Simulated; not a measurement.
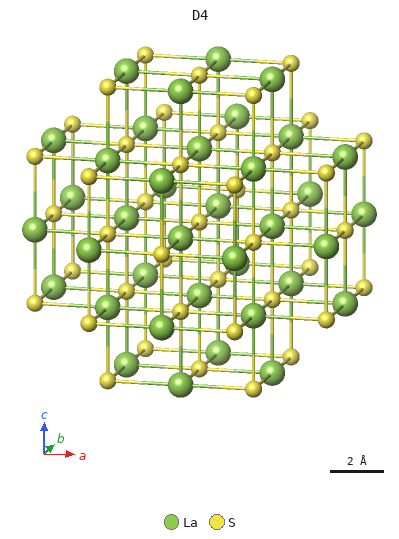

A crystal of LaS (set up in Fm-3m), relaxed (cell and atoms) with several dispersion corrections. The picture shows the result with D4. Style: ball-and-stick. Shown: the conventional cell (4 times the calculation's cell), slightly off an axis. Lengths and directions refer to the drawn axes.

Computed with an electronic-structure code: PBEsol, built-in PAW. Settings: plane-wave cutoff 420 eV; k-point mesh 8 × 8 × 8; occupations fermi-dirac; smearing width 0.05 eV; no spin polarisation; cell and atoms relaxed; force threshold 0.01 eV/Å.

```csv
dispersion correction,volume (Å³/atom),a (Å)
D4,24.059,5.774
D3(BJ)-ATM,23.752,5.749
none,24.473,5.807
D3(BJ),?,?
```

### One row is withheld. What does the calculation give there?

With D3(BJ) the volume is the smallest of the series, below D3(BJ)-ATM (23.752). The calculation gives 23.664 Å³/atom (a = 5.742 Å). In order of volume: D3(BJ) < D3(BJ)-ATM < D4 < none; the spread is 3.4 %.

Run times: 4 timed runs behind this (inputs of 2 atoms) needed 4.2 to 5.2 s of wall time each, on 2 threads of Arm Neoverse V1. The hosts were shared with other jobs. The program was a development build.
